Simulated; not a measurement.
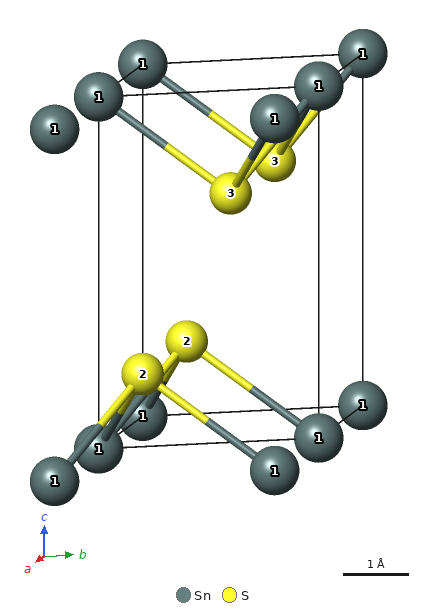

The starting point is a symmetric starting cell of SnS2. Style: ball-and-stick. Shown: the cell of the calculation, repeated 2 × 1 × 1 with one cell outlined, slightly off an axis.

The calculation used DFT PBEsol, scalar-relativistic, plane waves, PAW. (plane-wave cutoff 420 eV; k-point mesh 9 × 9 × 6; occupations gaussian; smearing width 0.02 eV; no spin polarisation)

The variant: The cell is strained by −1.0 % along c and +5.0 % across it (volume +9.1 %) and the S atoms are displaced by 0.12 Å relative to the cell: S2 0.12 Å along −c. No relaxation follows. The starting cell wasn't computed here and needn't be at equilibrium, so the pressure needn't be due to the change alone.

### Predict the response.

Some distances before and after: S–Sn 2.533 → 2.546 Å. The space group stays P-3m1 (No. 164). The pressure is 2.6 GPa (not all of it need come from the change, since the unchanged cell can be under pressure at this level too). The principal stresses (compression positive) are 7.4 GPa along c and 0.2 GPa across it. The largest forces, 1.1 eV/Å, act on S2 and S3; on S2 it points along +c. The forces point straight back along the displacements (cosine −1.00).

The changed structure in the same view:

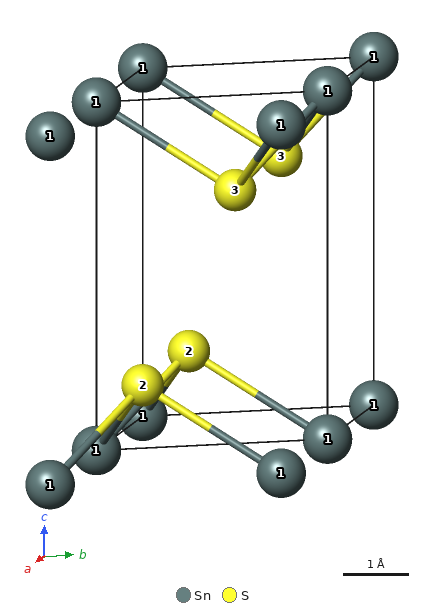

Time and hardware: the PBEsol single point behind this (3 atoms in its input) took 8.1 s of wall time on one thread (processor not recorded). The command was `dft run input.yaml --threads 1 --pin off --max-ram 1331MiB --backend cpu --events-out ev --progress --plain --runs-dir out`. The program was a development build.
